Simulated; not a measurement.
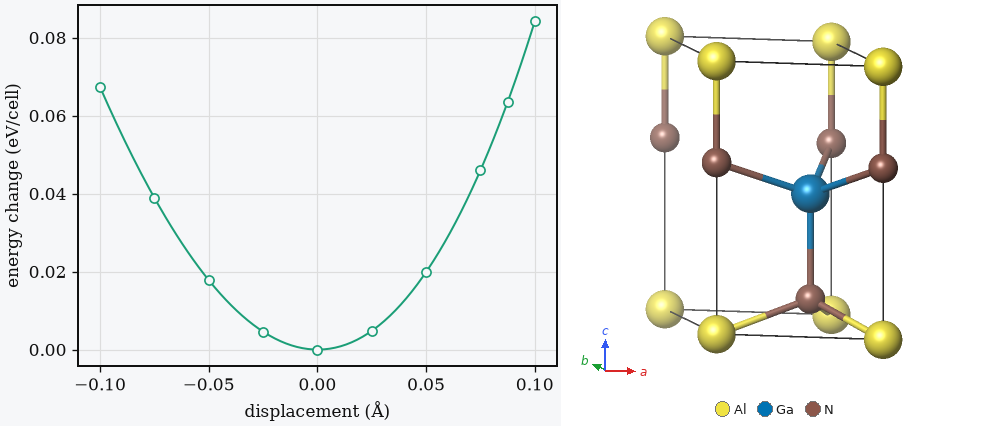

The picture above shows the energy change against displacement for AlGaN₂, space group P3m1 (No. 156). The cell is drawn beside the plot.

The given structure:
```yaml
crystal:
  lattice:
    - [3.14528, 0.00000, 0.00000]
    - [-1.57264, 2.72389, 0.00000]
    - [0.00000, 0.00000, 5.09689]
  atoms:
    - { symbol: Al, position: [0.00000, 0.00000, 0.99926] }
    - { symbol: Ga, position: [0.66667, 0.33333, 0.49717] }
    - { symbol: N, position: [0.66667, 0.33333, 0.11180] }
    - { symbol: N, position: [0.00000, 0.00000, 0.62816] }
```

Calculation: one atom of a crystal moved along a line, all else fixed, by plane-wave density functional theory with PAW datasets, free energies less that of the undisturbed cell, pressure positive in compression; scalar-relativistic. Level: r2SCAN, no spin polarisation.

```csv
setting,value
wave cutoff,500 eV
k mesh,12×12×6
occupations,Gaussian
smearing width,0.05 eV
k shift,"(0, 0, 0) (mesh steps)"
start,as given
moved atom,3
direction,"(0, 1, 0) (Cartesian unit vector)"
```

From this curve and the settings, what does the calculation give for the force along the direction (sum over moved atoms), pressure and gap on the k mesh at the same points?

The force along the direction (sum over moved atoms) falls from 1.27 eV/Å at displacement −0.1000 Å to −1.78 eV/Å at 0.1000 Å, and changes sign near 0.000 Å. The pressure goes from 0.141 GPa at displacement −0.1000 Å to 0.272 GPa at 0.1000 Å, not monotonically, with a low of −0.405 GPa at 0.0000 Å, and changes sign near −0.085 Å and 0.078 Å. The gap on the k mesh stays open and runs from 3.363 eV at displacement −0.1000 Å to 3.364 eV at 0.1000 Å, with its largest value, 3.375 eV, at 0.0000 Å.

```
displacement (Å)  force along the direction (sum over moved atoms) (eV/Å)  pressure (GPa)  gap on the k mesh (eV)
         -0.1000                                                     1.27           0.141                   3.363
         -0.0750                                                     1.00          -0.089                   3.369
         -0.0500                                                     0.69          -0.261                   3.373
         -0.0250                                                     0.36          -0.368                   3.374
          0.0000                                                     0.00          -0.405                   3.375
          0.0250                                                    -0.39          -0.366                   3.374
          0.0500                                                    -0.82          -0.244                   3.371
          0.0750                                                    -1.28          -0.034                   3.368
          0.0875                                                    -1.53           0.106                   3.366
          0.1000                                                    -1.78           0.272                   3.364
```

Caveats: reference crystal is not relaxed.

Run times: 10 of the runs behind this (r2SCAN single point; inputs of 4 atoms) took 17 to 22 s of wall time each (median 18 s), on 1 to 2 threads of Arm Neoverse V2 or Intel Xeon Platinum 8259CL (Skylake/Cascade Lake). Launch command of the longest: `dft run input.yaml --threads 1 --pin off --max-ram 2560MiB --backend cpu --events-out ev --progress --plain --runs-dir out`. The hosts were shared, and the program was a development build.
